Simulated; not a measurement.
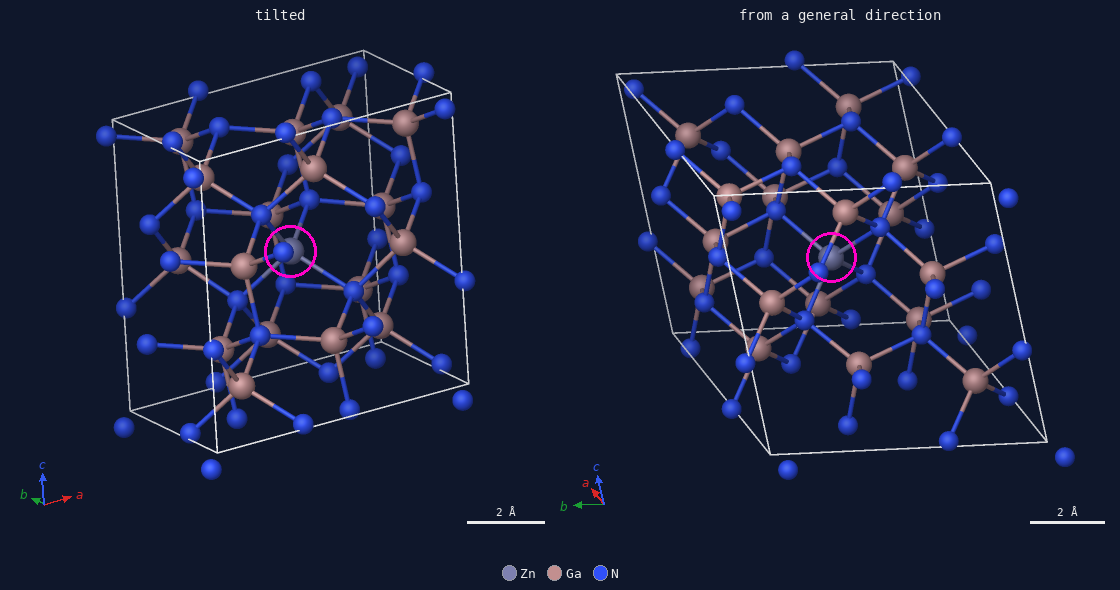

The figure gives a ball-and-stick picture of the atoms, viewed slightly off an axis and from a general direction. The supercell is outlined; an atom on or near a face, edge or corner is repeated at each equivalent position. The host is GaN, in a cell of 36 sites, and the cell is neutral. A ring marks the defect's site.

What imperfection does the supercell contain?

Answer. Zinc on a gallium site (a substitutional impurity). It is bonded to four N in a tetrahedral arrangement at about 2.0 Å.

The numbers come from DFT PBE, scalar-relativistic, plane waves, PAW, using wavefunction cutoff 420 eV, k-point mesh 2×2×2, Gaussian smearing of 0.02 eV, collinear spins.

Does the defective cell carry a moment?

Answer. Yes, a net moment of 1.0 μB per cell in this solution.

The atoms were relaxed in the host's cell with the program, DFT PBE, scalar-relativistic, plane waves, PAW.

The PBE relaxation behind this (36 atoms in its input) took 61 s on 8 threads of Arm Neoverse V2, with a peak memory of 1.9 GiB. The machine was shared, and the program was a development build.
